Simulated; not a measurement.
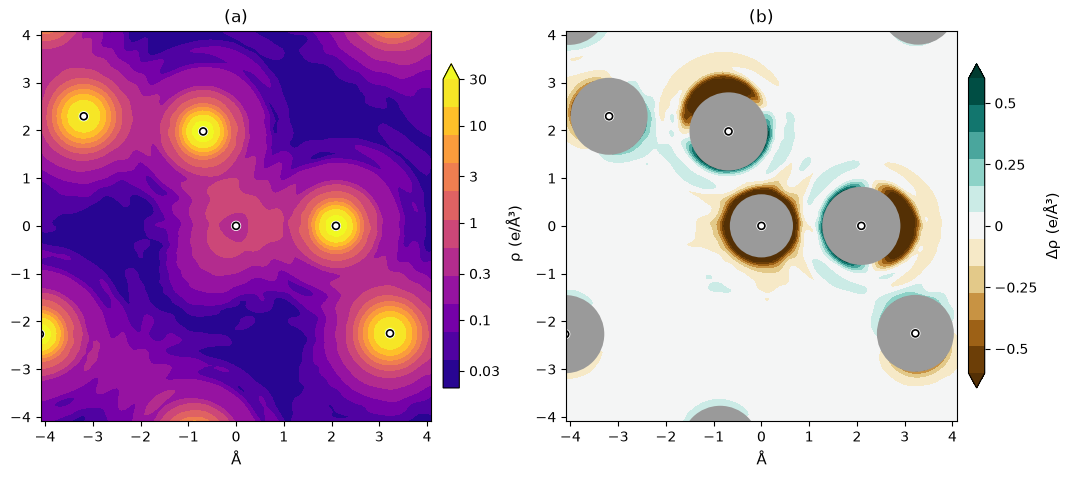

A point defect in GaAs, in a 48-site supercell (relaxed): (a) valence pseudo-density and (b) its difference from the perfect crystal, on a plane through the defect site (centre) and two of its neighbours; periodic copies of the defect may show near the edges. Circles mark nuclei; grey discs cover the cores in (b).

Host space group P6_3mc; k mesh 2×2×2, Gaussian smearing of 0.05 eV; spin-polarised. The host cell comes from a database of computed structures, not from a measurement. The defect started at one place with small seeded moments; other sites and spin states weren't tried.

Computed with DFT PBE, scalar-relativistic, plane waves, PAW.

Which defect is it: B on an arsenic site, a gallium vacancy or interstitial Li?

Answer. B on an arsenic site: the site holds an atom whose density differs from that of its host twins. Counted by group (filled d shells left out), the cell holds 2 valence electrons fewer than the perfect one, and no moment.

Run times: 4.2 min (neutral defect) and 27 s (perfect supercell), on 8 threads of Arm Neoverse V2, on a shared host.
